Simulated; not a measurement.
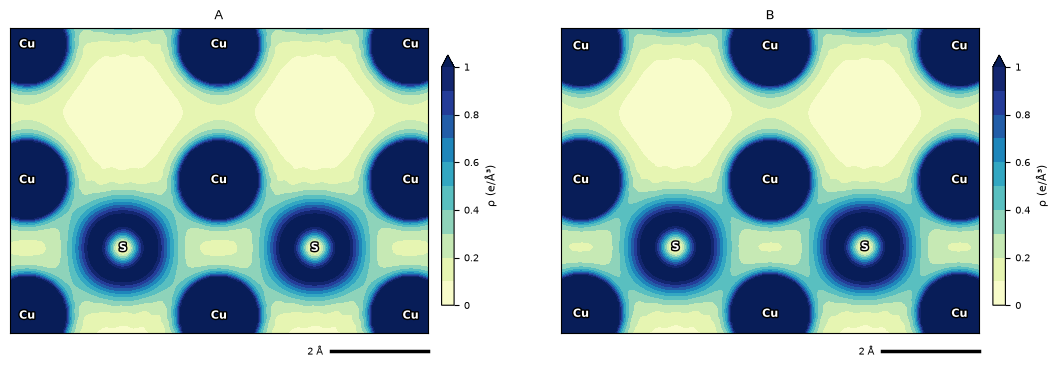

Cu$_{2}$S. The valence pseudo-density of two cells that differ in size, on the (011̄) plane of each (indices in the axes of the calculation cell), at one length scale and on one colour scale: A has 14.6 Å³ an atom and B 14.0.

Computed with Kohn-Sham DFT of a periodic cell, PBE, built-in PAW.

The larger cell:

```
CELL_PARAMETERS angstrom
0.00000 2.79487 2.79487
2.79487 0.00000 2.79487
2.79487 2.79487 0.00000
ATOMIC_POSITIONS crystal
Cu 0.25000 0.25000 0.25000
Cu 0.75000 0.75000 0.75000
S 0.00000 0.00000 0.00000
```

The smaller cell: a = 3.900 Å, b = 3.900 Å, c = 3.900 Å, α = 60.00°, β = 60.00°, γ = 60.00°.

### What does the compression do to the bonding and the properties?

From the larger cell to the smaller, Cu–S goes from 2.42 to 2.39 Å, and the density at its midpoint from 0.41 to 0.44 e/Å³; the pressure goes from −0.6 to 3.5 GPa.

Of two timed runs behind this (PBE single point; inputs of 3 atoms), the shorter took 2 s of wall time and the longer 2.1 s, on one thread of Intel Xeon at 2.3 GHz. The hosts were shared, and the program was a development build.
